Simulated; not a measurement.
A series of calculations on SrSi

Part 1: Relaxation

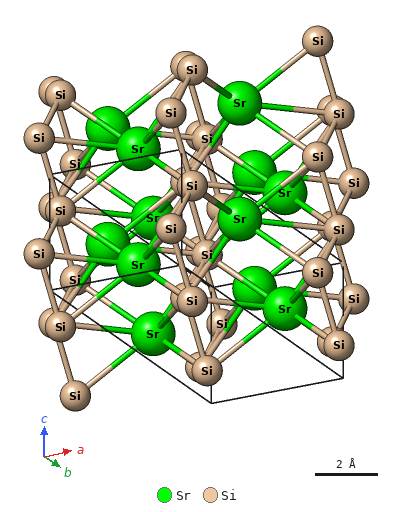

This is the input geometry for a relaxation of crystalline SrSi (set up in Cmcm). Style: ball-and-stick. Shown: the conventional cell (2 times the calculation's cell), repeated 1 × 1 × 2 with one cell outlined, from a free direction. Lengths and directions refer to the drawn axes.

Computed with DFT PBEsol, scalar-relativistic, plane waves, PAW.

Input
```yaml
crystal:
  lattice:
    - [2.415, -5.665, 0.0]
    - [2.415, 5.665, 0.0]
    - [0.0, 0.0, 4.04]
  atoms:
    - { symbol: Sr, position: [0.64, 0.36, 0.75] }
    - { symbol: Sr, position: [0.36, 0.64, 0.25] }
    - { symbol: Si, position: [0.934, 0.066, 0.75] }
    - { symbol: Si, position: [0.066, 0.934, 0.25] }
basis:
  ecutwfc: 420
kpoints:
  mp_grid: { grid: [10, 10, 10] }
hamiltonian:
  xc: pbesol
scf:
  occupations: { method: gaussian, width: 0.1 }
output:
  forces: true
  stress: true
  eigenvalues: true
relax:
  adjacent_minimum: "off"
  f_tol: 0.005
  max_steps: 80
  cell: { stress_tol: 0.05 }
```

Launched with:
```bash
dft run input.yaml --threads 1 --pin off --max-ram 2560MiB --backend cpu --events-out ev --progress --plain --runs-dir out
```

Q: Where does the relaxation end?

A: The largest moves relative to the cell, 0.022 Å, are those of Si3 and Si4. Si4 goes along +b. By element the largest moves are Si 0.022 Å, Sr 0.003 Å. Cell: a 4.830 → 4.747 Å (−1.7 %), b 11.330 → 11.253 Å (−0.7 %), c 4.040 → 4.002 Å (−0.9 %). Volume −3.3 %. Near-neighbour distances that change, for instance: Sr1–Si3 3.359 → 3.300 Å, Si3–Si4 2.513 → 2.466 Å, Sr1–Si4 3.258 → 3.219 Å. The space group stays Cmcm (No. 63). Over 3 accepted moves (4 points after the start) the energy falls by 26.3 meV per cell of the calculation. Largest force component: 0.27 eV/Å at the start, 0.0011 eV/Å at the end. The pressure goes from −1.67 to 0.01 GPa. The SCF was repeated once at an unchanged geometry on a basis and grid sized afresh for the cell, which shifted the energy by 0.2 meV per cell of the calculation at most. The run took 2.2 min on 1 thread of Arm Neoverse V1 (shared host), peak memory 0.6 GiB.

History of the run:

| step | E − E(0), meV/atom | largest force component, eV/Å | pressure, GPa | volume, Å³/atom | note |
| --- | --- | --- | --- | --- | --- |
| 0 | 0.00 | 0.2687 | -1.67 | 27.636 |  |
| 1 | -6.35 | 0.0959 | -0.08 | 26.740 |  |
| 2 | -6.61 | 0.0213 | -0.01 | 26.743 |  |
| 3 | -6.63 | 0.0012 | 0.01 | 26.725 |  |
| 4 | -6.58 | 0.0011 | 0.01 | 26.725 | same geometry, new basis |

After the run, drawn alike:

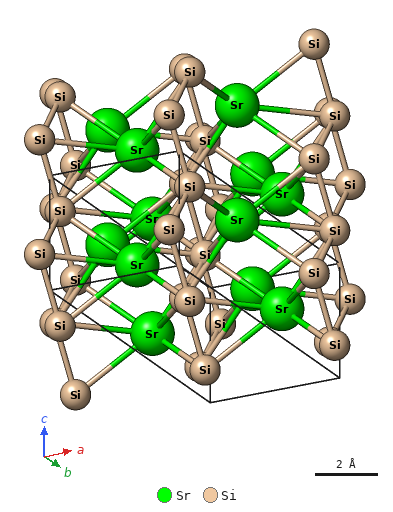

Part 2: A change

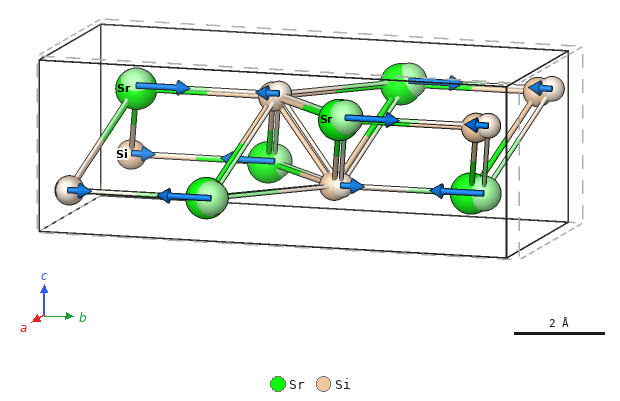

Crystalline SrSi (set up in Cmcm), drawn pale, and a changed version of it, drawn solid. The blue arrows show how the atoms are displaced (without the part that the change of the cell carries along), magnified 50 times. Style: ball-and-stick. Shown: the cell of the calculation, slightly off an axis.

Theory: DFT PBEsol, scalar-relativistic, plane waves, PAW. Settings: plane-wave cutoff 420 eV; k-point mesh 8 × 4 × 10; occupations gaussian; smearing width 0.1 eV; no spin polarisation.

> Describe the change and its computed effect.

Equal strain along all axes, −3.0 %, is applied. The cell is then held and the atoms relaxed. The energy rises by 35.6 meV per atom. The pressure goes from 0.0 to 5.3 GPa. The principal stresses (compression positive) are 5.6 GPa along c, 5.2 GPa along a, 5.0 GPa along b. The drawn cell changes as follows: a 4.747 → 4.605 Å (−3.0 %), b 11.253 → 10.915 Å (−3.0 %), c 4.002 → 3.882 Å (−3.0 %); the volume changes by −8.7 %. The largest moves relative to the cell, 0.026 Å, are those of Sr atoms. Largest moves by element: Sr 0.026 Å, Si 0.011 Å. Near-neighbour distances before and after: Si–Sr 3.334 → 3.197 Å, Si–Sr 3.219 → 3.127 Å, Si–Sr 3.300 → 3.227 Å, Si–Si 2.466 → 2.405 Å. The space group stays Cmcm (No. 63).

Part 3: Series

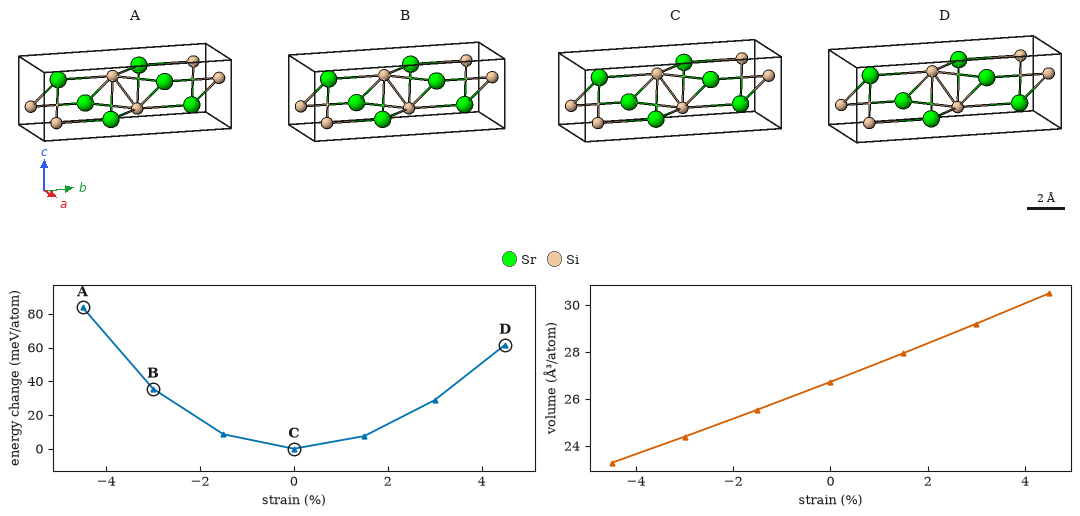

Members of a series of calculations on crystalline SrSi (set up in Cmcm), marked on the first curve. The picture is a ball-and-stick view of the cell of the calculation, seen slightly off an axis.

Method: DFT PBEsol, scalar-relativistic, plane waves, PAW. Settings: plane-wave cutoff 420 eV; k-point mesh 8 × 4 × 10; occupations gaussian; smearing width 0.1 eV; no spin polarisation.

Q: Describe the series.

A: Equal strain along all axes, cell held, atoms relaxed. A (strain −4.5 %): energy change 83.8 meV/atom, volume 23.28 Å³ per atom. B (strain −3.0 %): energy change 35.6 meV/atom, volume 24.39 Å³ per atom. C (strain 0.0 %): energy change 0.0 meV/atom, volume 26.73 Å³ per atom. D (strain 4.5 %): energy change 61.6 meV/atom, volume 30.50 Å³ per atom. The rest compares A with D. Cell: a 4.534 → 4.961 Å (+9.4 %), b 10.747 → 11.759 Å (+9.4 %), c 3.822 → 4.182 Å (+9.4 %). Volume +31.0 %. Some distances before and after: Si–Sr 3.130 → 3.557 Å, Si–Sr 3.080 → 3.358 Å, Si–Sr 3.189 → 3.398 Å.
